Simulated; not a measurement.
System: K.

Input

```
crystal:
  lattice:
    - [-4.6582109615, 0.2258447888, -0.6373365353]
    - [0.2276712823, -4.6471577322, -0.6543226467]
    - [-3.5444460549, -1.9326246991, 12.8648690496]
  atoms:
    - { symbol: K, position: [0.7084205891, 0.249916873, 0.1250548194] }
    - { symbol: K, position: [0.5417539224, 0.249916873, 0.6250548194] }
    - { symbol: K, position: [-0.0417539224, 0.750083127, 0.8749451806] }
    - { symbol: K, position: [0.1249127442, 0.750083127, 0.3749451806] }
basis:
  ecutwfc: 420
kpoints:
  mp_grid: { grid: [13, 13, 5] }
hamiltonian:
  xc: pbe
scf:
  occupations: { method: gaussian, width: 0.15 }
output:
  forces: true
  stress: true
  eigenvalues: true
  write_density: true
  write_potential: true
  elf: true
  volumetric_format: npy
```

Command:

```sh
dft run input.yaml --threads 2 --pin off --max-ram 5120MiB --backend cpu --events-out ev --progress --plain --runs-dir out
```

Below, planes, directions and counts refer to the conventional cell (a = 4.70 Å, b = 4.71 Å, c = 13.48 Å, α = 82.87°, β = 89.78°, γ = 85.61°).

Space group P-1; a cell that goes back to a database of computed crystals (as listed there, or changed since), not necessarily the ambient phase.

These are results of DFT PBE, scalar-relativistic, plane waves, PAW, not measurements.

What can the converged valence pseudo-density and electron localisation function tell about the bonding?

Answer. K–K (4.11 Å): the density is about 0.02 e/Å³ at the midpoint; the ELF is about 0.10 at the midpoint: no shared electron pair shows on this line.
K–K (4.20 Å): ρ at the midpoint is about 0.02 e/Å³; the ELF is about 0.15 at the midpoint: no shared electron pair shows on this line.

Metal or insulator at this level of theory?

Answer. It is gapless in this calculation (a metal or semimetal).

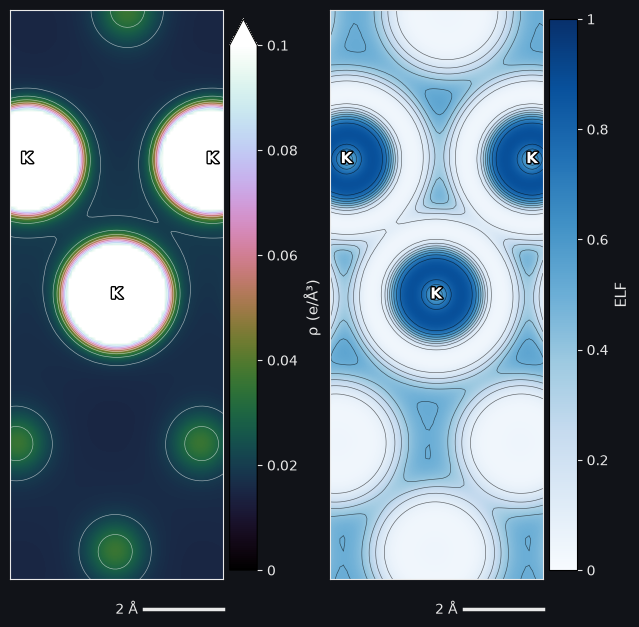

Computed valence pseudo-density and electron localisation function on the (011) plane of the conventional cell, in this order. 

The density is the valence pseudo-density of a PAW calculation; it isn't the true density close to the nuclei.

The PBE single point behind this (4 atoms in its input) took 77 s (wall time) on 2 threads of Arm Neoverse V1, with a peak memory of 1.9 GiB. The host was shared, so the time is rough. The program was a development build.
